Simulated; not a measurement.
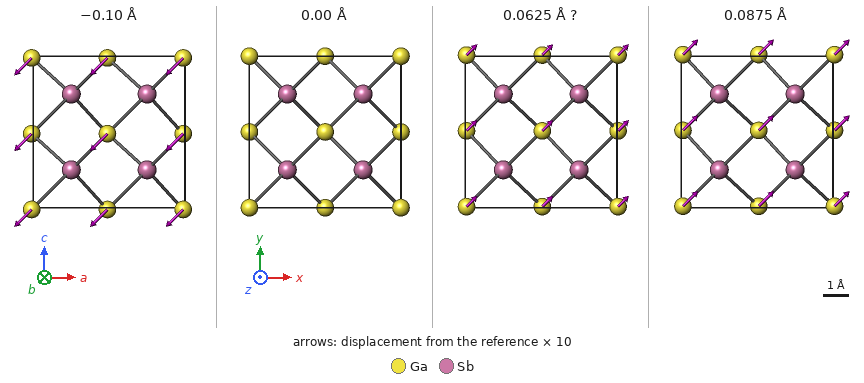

A crystal of GaSb (F-43m): the whole Ga sublattice is shifted rigidly, along Cartesian [1 1 0], all else fixed. Style: ball-and-stick. Shown: the conventional cell (4 times the calculation's cell), along the b axis. Purple arrows: displacements from the reference. Lengths and directions refer to the drawn axes.

Method: DFT PBEsol, scalar-relativistic, plane waves, PAW. (plane-wave cutoff 420 eV; k-point mesh 14 × 14 × 14; occupations gaussian; smearing width 0.15 eV; no spin polarisation). Energies (free energies at the smearing named) are counted from the cell as listed in its source, which wasn't relaxed.

```
displacement (Å)  E − E(ref) (meV/cell)
         −0.1000                   39.1
         −0.0500                    9.8
          0.0000                    0.0
          0.0250                    2.4
          0.0625                      ?
          0.0750                   22.0
          0.0875                   29.9
```

Question: One row is withheld. What is its energy?

Answer: A straight line between the two neighbours gives 17.1 meV/cell. A cubic through the four nearest rows (0.0000, 0.0250, 0.0750, 0.0875) gives, with Lagrange weights, (−0.0714)(0.0) + (0.2500)(2.4) + (1.2500)(22.0) + (−0.4286)(29.9) = 15.3 meV/cell. The calculation gives 15.3 meV/cell, so the cubic is right to the digits shown and the straight line 1.8 meV/cell too high, as the curve bends upwards here.

The whole profile:

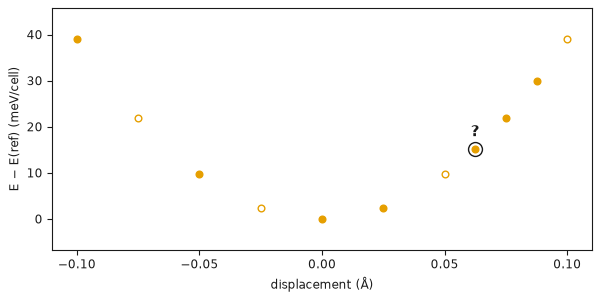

Cost: 7 of the runs behind this (PBEsol single point; inputs of 2 atoms) took 5.6 to 92 s of wall time each (median 68 s), on one thread of Arm Neoverse V1 or Intel Xeon 6975P-C (Granite Rapids). Launch command: `dft run input.yaml --threads 1 --pin off --max-ram 2560MiB --backend cpu --events-out ev --progress --plain --runs-dir out`. The hosts were shared, and the program was a development build.
